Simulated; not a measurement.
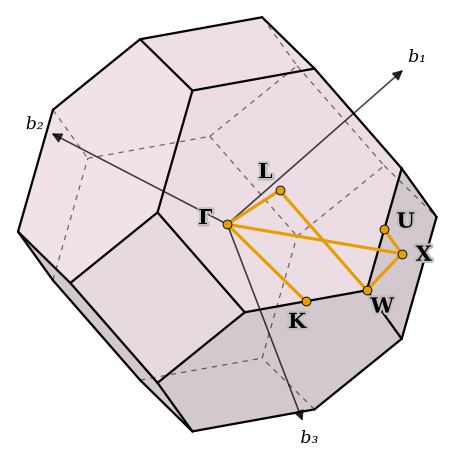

The figure shows the first Brillouin zone with its special points and a band path. Crystal: Pt, the end point of a relaxation with DFT, r2SCAN, plane waves (500 eV) with PAW, scalar-relativistic; the starting structure was generated, so it need not be a known form of this composition. The drawing is computed from the coordinates (standard cell, symmetry found to 0.002 Å).

Labels and path follow the convention of Hinuma et al. (2017), as computed by seekpath; the arrows show the directions of the reciprocal primitive vectors b₁, b₂, b₃.

What lattice type do the shape and the labels point to?

A face-centred cubic lattice (cF; extended symbol cF2). The zone is a truncated octahedron in its combinatorial type: 14 faces (6 with 4 edges, 8 with 6 edges), 36 edges, 24 vertices.

Write the standard path through the labelled points.

Γ–X–U | K–Γ–L–W–X

A run of the r2SCAN relaxation behind this (2 atoms in its input) took 89 s on 2 threads of Arm Neoverse V2, with a peak memory of 0.58 GiB. The host was shared, so the time is rough. The program was a development build.
